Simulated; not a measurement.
**What a change does: single-point calculation on Co3O4**

System: Co3O4 (14 atoms in the cell).
Method of the first run: DFT, PBEsol+U, PAW, plane waves, scalar-relativistic, Ueff = 2.9 eV on Co d, spin-polarised.

The structure derives from an entry of the Crystallography Open Database. Text and figures count atoms from 1; the logs count them from 0 in places.

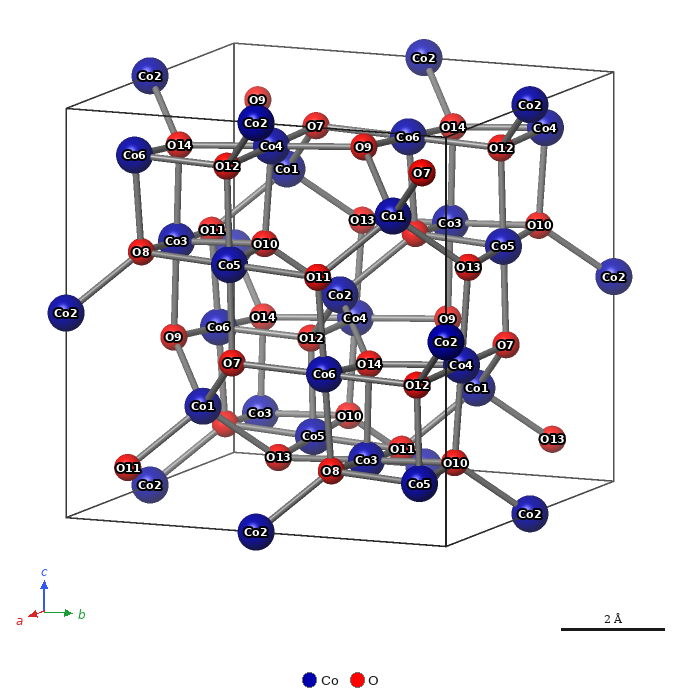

Figure 1. The input geometry (ball-and-stick view of the cell 4 times as large as that of the calculation, set on its symmetry axes, seen slightly off an axis; atoms are numbered from 1 in the order of the input).

Input, the first run:
```yaml
crystal:
  lattice:
    - [0.0, 4.0589, 4.0589]
    - [4.0589, 0.0, 4.0589]
    - [4.0589, 4.0589, 0.0]
  atoms:
    - { symbol: Co, position: [0.75, 0.75, 0.75] }
    - { symbol: Co, position: [0.5, 0.5, 0.5] }
    - { symbol: Co, position: [0.125, 0.125, 0.125] }
    - { symbol: Co, position: [0.625, 0.125, 0.125] }
    - { symbol: Co, position: [0.125, 0.125, 0.625] }
    - { symbol: Co, position: [0.125, 0.625, 0.125] }
    - { symbol: O, position: [0.8875, 0.8875, 0.8875] }
    - { symbol: O, position: [0.9125, 0.3625, 0.3625] }
    - { symbol: O, position: [0.8875, 0.8875, 0.3375] }
    - { symbol: O, position: [0.3625, 0.9125, 0.3625] }
    - { symbol: O, position: [0.3375, 0.8875, 0.8875] }
    - { symbol: O, position: [0.3625, 0.3625, 0.3625] }
    - { symbol: O, position: [0.8875, 0.3375, 0.8875] }
    - { symbol: O, position: [0.3625, 0.3625, 0.9125] }
hamiltonian:
  xc: pbesol
  pseudopotentials: { kind: paw }
  hubbard: { sites: [{ species: Co, l: d, u_eff: 2.9 }] }
basis:
  ecutwfc: 420
kpoints:
  mp_grid: { grid: [3, 3, 3] }
scf:
  occupations: { method: fermi_dirac, width: 0.05 }
  lower_state_search: "off"
output:
  forces: true
  stress: true
magnetization:
  spin_polarized: true
```

Command:
```bash
dft run input.yaml --threads 4 --pin off --max-ram 9216MiB --backend cpu --events-out ev --progress --plain --runs-dir out
```

Hardware: 4 threads of Arm Neoverse V2, 24 GiB of memory available, shared host.

Output, shortened to warnings, some set-up lines, iterations and results (the first run):
```
Basis set: ecut = 420 eV, 2685 PW (Γ), exchange–correlation on 80×80×80 points (8 copies of the dense FFT grid, shifted against one another)
Symmetry: 48 space group operations
k-points: 4 of 27
Initial density: superposition of atomic densities (chi_scale 0.1, normalization cell, long waves kept (reshape's long-wave potential 0.02 eV rms))
[...]
SCF iter   1: F=—  HF=-35048.050947 eV  |F-HF|=—  |Δ(HF+E_count)|=         —  Δρ=2.41e-1 (↑2.41e-1 ↓2.41e-1)  dr2=2.49e2  dr2_m=0.00e0  M=0.000 μB ∫|m|=0.000 μB  β_m=0.30  …
SCF iter   2: F=—  HF=-35025.365617 eV  |F-HF|=—  |Δ(HF+E_count)|=    2.27e1  Δρ=1.17e-1 (↑1.17e-1 ↓1.17e-1)  dr2=4.42e1  dr2_m=0.00e0  M=0.000 μB ∫|m|=0.000 μB  β_m=0.26  …
SCF iter   3: F=—  HF=-35022.910147 eV  |F-HF|=—  |Δ(HF+E_count)|=    2.46e0  Δρ=1.08e-1 (↑1.08e-1 ↓1.08e-1)  dr2=5.00e1  dr2_m=0.00e0  M=0.000 μB ∫|m|=0.000 μB  β_m=0.20  …
SCF iter   4: F=—  HF=-35021.354166 eV  |F-HF|=—  |Δ(HF+E_count)|=    1.56e0  Δρ=3.74e-2 (↑3.74e-2 ↓3.74e-2)  dr2=2.57e0  dr2_m=0.00e0  M=0.000 μB ∫|m|=0.000 μB  β_m=0.21  …
SCF iter   5: F=—  HF=-35020.971323 eV  |F-HF|=—  |Δ(HF+E_count)|=   3.83e-1  Δρ=1.88e-2 (↑1.88e-2 ↓1.88e-2)  dr2=1.30e0  dr2_m=0.00e0  M=0.000 μB ∫|m|=0.000 μB  β_m=0.39  …
[... 37 lines ...]
SCF iter  43: F=—  HF=-35030.920135 eV  |F-HF|=—  |Δ(HF+E_count)|=   7.09e-5  Δρ=8.19e-5 (↑8.19e-5 ↓5.95e-5)  dr2=7.84e-6  dr2_m=2.45e-6  M=6.000 μB ∫|m|=6.046 μB  β_m=0.89  …
SCF iter  44: F=—  HF=-35030.920142 eV  |F-HF|=—  |Δ(HF+E_count)|=   6.71e-6  Δρ=3.06e-5 (↑2.67e-5 ↓3.06e-5)  dr2=2.72e-6  dr2_m=1.83e-7  M=6.000 μB ∫|m|=6.048 μB  β_m=0.86  …
SCF iter  45: F=—  HF=-35030.920142 eV  |F-HF|=—  |Δ(HF+E_count)|=   5.78e-7  Δρ=1.27e-5 (↑1.13e-5 ↓1.27e-5)  dr2=5.48e-7  dr2_m=5.75e-9  M=6.000 μB ∫|m|=6.048 μB  β_m=0.86  …
SCF iter  46: F=-35030.920142 eV  HF=-35030.920142 eV  |F-HF|=3.62e-8  |Δ(HF+E_count)|=   5.16e-8  Δρ=5.14e-6 (↑4.44e-6 ↓5.14e-6)  dr2=9.31e-8  dr2_m=1.55e-9  M=6.000 μB …
SCF 1 converged in 46 iterations: F = -35030.920142 eV  dr2 = 9.31e-8
SCF converged after 46 iterations
Magnetization: 6.0000 μB (78.0000 up, 72.0000 down)
Absolute magnetization: 6.0628 μB (∫|ρ↑−ρ↓|, with the PAW one-centre terms)
Spin contamination: 0.0396 ħ² per cell (⟨S²⟩ above its minimum at these occupations)
Per-site moments (μB) at R_I (Å): [(2.3536233993489186, 0.797490697278562), (2.353623399348919, 0.797490697278562), (0.06830867691580582, 0.7974906972785618), (0.0683086769158059, 0.7974906972785616), (0.06830867691580587, 0.7974906972785616), (0.06830867691580594, 0.7974906972785616), …
Free energy (F): -35030.920142 eV
Harris-Foulkes:  -35030.920142 eV  (|F-HF|=3.62e-8)
Internal energy: -35030.920142 eV  (E = F + TS)
E sigma→0 (E₀):  -35030.920142 eV
Entropy (-TS):   -0.000000 eV (-0.000 meV/atom)
Fermi energy:    12.045913 eV
--- Per-component energies (eV) ---
  E_band       = -2076.632688
  E_kinetic    = 4077.144383
  E_local      = -23235.530913  (includes V_loc(G=0)·N_el)
  E_nonlocal   = 3141.364907
  E_hartree    = 9563.415757
  E_xc         = -1513.326015
  E_vxc        = -1954.100957  (∫ρ·V_xc dr)
  E_hubbard    = 7.090129  (on-site DFT+U / exact-exchange correction)
  E_vhub       = -49.791778  (the Hubbard potential's part of the band-sum identity)
  E_paw        = -10104.761550  (= ΣΔE_a)
  E_vpaw       = -3182.560382  (= ΣTr[D̂ρ^β])
  E_aug_tail   = 0.018790  (compensation charges beyond the density's cutoff)
  E_ewald      = -16967.748449
  E_core_change = 1.412819  (= ΣΔE_core)
  E_smearing   = -0.000000  (= −TS)
  E_closure    = 0.000000  (closes the sum)
  Σ components = -35030.920142   (vs F -35030.920142, Δ=0.00e0)
--- Forces (eV/Å), atoms counted from 1 ---
  atom   1  Co     0.00000000     0.00000000     0.00000000
  atom   2  Co     0.00000000    -0.00000000    -0.00000000
  atom   3  Co     0.00000000    -0.00000000     0.00000000
  atom   4  Co     0.00000000    -0.00000000     0.00000000
  atom   5  Co     0.00000000    -0.00000000    -0.00000000
  atom   6  Co     0.00000000    -0.00000000    -0.00000000
  atom   7  O      0.37620545     0.37620545     0.37620545
  atom   8  O     -0.37620545     0.37620545     0.37620545
  atom   9  O     -0.37620545    -0.37620545     0.37620545
  atom  10  O      0.37620545    -0.37620545     0.37620545
  atom  11  O      0.37620545    -0.37620545    -0.37620545
  atom  12  O     -0.37620545    -0.37620545    -0.37620545
[...]
```

The second run used a changed input.

The two runs side by side:

| quantity | the first run | the second run |
| --- | --- | --- |
| outcome | converged | converged |
| free energy per atom (eV) | −2502.2086 | −2501.8551 |
| energy per atom, smearing taken to zero (eV) | −2502.2086 | −2501.8494 |
| net moment of the cell (μB) | 6.00 | – |
| absolute moment of the cell (μB) | 6.06 | – |
| pressure (GPa) | −7.42 | −13.47 |
| largest force (eV/Å) | 0.652 | 0.217 |
| SCF iterations | 46 | 15 |
| irreducible k-points | 4 | 4 |
| plane waves at Γ | 2685 | 2685 |
| wall time (shared host) | 8.8 s | 1.7 s |

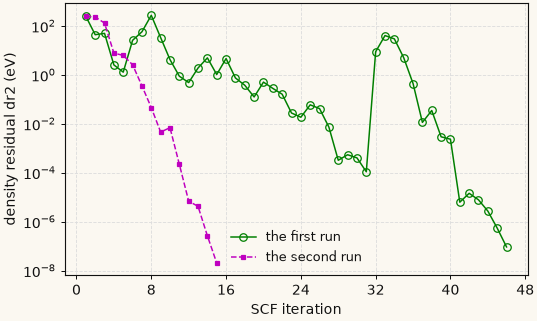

Figure 2. Convergence of the two runs: density residual dr2 against the SCF iteration. The first run takes 46 iterations in all, and the second run takes 15.

What was changed in the input?

The change (lines with − go, lines with + come):
```diff
-magnetization:
-  spin_polarized: true
```

With the same functional and potentials, the second run lies 353.4 meV per atom higher. The pressure goes from −7.42 to −13.47 GPa. The largest force goes from 0.652 to 0.217 eV/Å. The SCF takes 15 iterations against 46.

Output, shortened to warnings, some set-up lines, iterations and results (the second run):
```
Basis set: ecut = 420 eV, 2685 PW (Γ), exchange–correlation on 80×80×80 points (8 copies of the dense FFT grid, shifted against one another)
Symmetry: 48 space group operations
k-points: 4 of 27
Initial density: superposition of atomic densities (chi_scale 0.1, normalization cell, long waves of neutral atoms under a Hubbard term (reshape's long-wave potential 0.02 eV rms, cloud 1.92 Å wide))
[...]
SCF iter   1: F=—  HF=-35048.011532 eV  |F-HF|=—  |Δ(HF+E_count)|=         —  Δρ=4.82e-1  dr2=2.49e2  ethr=3.10e-3  ⟨swp⟩=6.2  Hψ=1073  notcnv=0  defer=2
SCF iter   2: F=—  HF=-35054.064388 eV  |F-HF|=—  |Δ(HF+E_count)|=    6.05e0  Δρ=5.20e-1  dr2=2.35e2  ethr=3.10e-3  ⟨swp⟩=4.0  Hψ=1007  notcnv=0  defer=10
SCF iter   3: F=—  HF=-35028.707133 eV  |F-HF|=—  |Δ(HF+E_count)|=    2.54e1  Δρ=3.48e-1  dr2=1.32e2  ethr=3.10e-3  ⟨swp⟩=4.0  Hψ=928  notcnv=0
SCF iter   4: F=—  HF=-35024.516725 eV  |F-HF|=—  |Δ(HF+E_count)|=    4.19e0  Δρ=1.17e-1  dr2=7.82e0  ethr=3.10e-3  ⟨swp⟩=3.2  Hψ=760  notcnv=0  defer=11
SCF iter   5: F=—  HF=-35026.532629 eV  |F-HF|=—  |Δ(HF+E_count)|=    2.02e0  Δρ=7.11e-2  dr2=6.28e0  ethr=3.10e-3  ⟨swp⟩=3.0  Hψ=778  notcnv=0  defer=7
[... 6 lines ...]
SCF iter  12: F=—  HF=-35025.971909 eV  |F-HF|=—  |Δ(HF+E_count)|=   3.92e-5  Δρ=6.94e-5  dr2=6.91e-6  ethr=1.49e-7  ⟨swp⟩=1.0  Hψ=345  notcnv=0  defer=11
SCF iter  13: F=—  HF=-35025.971923 eV  |F-HF|=—  |Δ(HF+E_count)|=   1.40e-5  Δρ=6.60e-5  dr2=4.26e-6  ethr=4.61e-9  ⟨swp⟩=2.0  Hψ=550  notcnv=0  defer=11
SCF iter  14: F=—  HF=-35025.971922 eV  |F-HF|=—  |Δ(HF+E_count)|=   5.35e-7  Δρ=1.37e-5  dr2=2.66e-7  ethr=2.84e-9  ⟨swp⟩=2.5  Hψ=552  notcnv=0  defer=11
SCF iter  15: F=-35025.971922 eV  HF=-35025.971922 eV  |F-HF|=1.14e-8  |Δ(HF+E_count)|=   5.15e-9  Δρ=3.95e-6  dr2=2.04e-8  ethr=6.67e-11  ⟨swp⟩=4.0  Hψ=1128  notcnv=0
SCF 1 converged in 15 iterations: F = -35025.971922 eV  dr2 = 2.04e-8
SCF converged after 15 iterations
Free energy (F): -35025.971922 eV
Harris-Foulkes:  -35025.971922 eV  (|F-HF|=1.14e-8)
Internal energy: -35025.812278 eV  (E = F + TS)
E sigma→0 (E₀):  -35025.892100 eV
Entropy (-TS):   -0.159644 eV (-11.403 meV/atom)
Fermi energy:    11.932623 eV
--- Per-component energies (eV) ---
  E_band       = -2063.172858
  E_kinetic    = 4077.658688
  E_local      = -23247.516296  (includes V_loc(G=0)·N_el)
  E_nonlocal   = 3144.241485
  E_hartree    = 9573.606888
  E_xc         = -1512.197638
  E_vxc        = -1952.699578  (∫ρ·V_xc dr)
  E_hubbard    = 10.722697  (on-site DFT+U / exact-exchange correction)
  E_vhub       = -43.388024  (the Hubbard potential's part of the band-sum identity)
  E_paw        = -10106.011147  (= ΣΔE_a)
  E_vpaw       = -3188.690283  (= ΣTr[D̂ρ^β])
  E_aug_tail   = 0.018675  (compensation charges beyond the density's cutoff)
  E_ewald      = -16967.748449
  E_core_change = 1.412819  (= ΣΔE_core)
  E_smearing   = -0.159644  (= −TS)
  E_closure    = -0.000000  (closes the sum)
  Σ components = -35025.971922   (vs F -35025.971922, Δ=0.00e0)
--- Forces (eV/Å), atoms counted from 1 ---
  atom   1  Co    -0.00000000    -0.00000000     0.00000000
  atom   2  Co    -0.00000000    -0.00000000    -0.00000000
  atom   3  Co     0.00000000    -0.00000000     0.00000000
  atom   4  Co     0.00000000    -0.00000000    -0.00000000
  atom   5  Co     0.00000000    -0.00000000     0.00000000
  atom   6  Co     0.00000000    -0.00000000    -0.00000000
  atom   7  O     -0.12513241    -0.12513241    -0.12513241
  atom   8  O      0.12513241    -0.12513241    -0.12513241
  atom   9  O      0.12513241     0.12513241    -0.12513241
  atom  10  O     -0.12513241     0.12513241    -0.12513241
  atom  11  O     -0.12513241     0.12513241     0.12513241
  atom  12  O      0.12513241     0.12513241     0.12513241
  atom  13  O      0.12513241    -0.12513241     0.12513241
  atom  14  O     -0.12513241    -0.12513241     0.12513241
  max |Σ_I F_I| component: 8.33e-17 eV/Å
--- Stress (GPa, compression-positive) ---
      -13.469737      -0.000000      -0.000000
       -0.000000     -13.469737      -0.000000
       -0.000000      -0.000000     -13.469737
  P = ⅓ Tr σ = -13.4697 GPa (-134.697 kbar)
Occupation matrices written to [file]
```

For the first run: Warnings: spin is on but no starting moments are given. The cell is under a tension of 7.4 GPa at this level, so it is not at its volume of zero pressure. For the second run: The run has no spin polarisation, so a magnetic state may lie lower. The cell is under a tension of 13.5 GPa at this level, so it is not at its volume of zero pressure.
